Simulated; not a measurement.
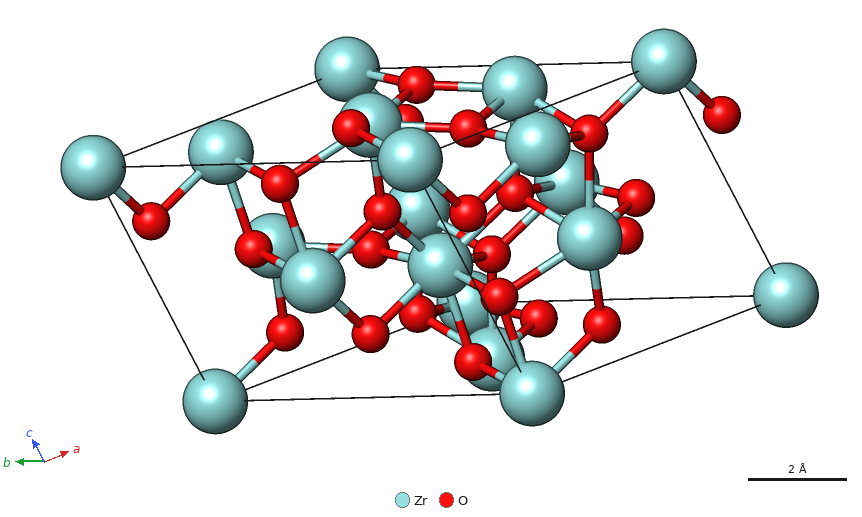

A ball-and-stick rendering, viewed from a general direction. Lines trace the edges of the unit cell.

ZrO₂, a = 6.73 Å, b = 7.31 Å, c = 7.31 Å, α = 90.92°, β = 116.26°, γ = 116.26°.

Method used: DFT PBEsol, scalar-relativistic, plane waves, PAW. It ran with wavefunction cutoff 420 eV, the zone sampled with 2×2×2 points, Gaussian smearing of 0.02 eV, no spin polarisation.

Is the electronic structure metallic or gapped?

Answer. An insulator at this level, with a gap of 3.88 eV on the k-mesh (the true edges may lie between mesh points, so the gap can be somewhat smaller).

Origin of the cell: a structure listed in the Materials Project. The atoms were relaxed in a fixed cell with the program, DFT PBEsol, scalar-relativistic, plane waves, PAW.

The PBEsol relaxation behind this (24 atoms in its input) took 7.8 s of wall time on 8 threads of Intel Xeon Platinum 8581C (Emerald Rapids), with a peak memory of 1 GiB. The host was shared, so the time is rough. The program was a development build.
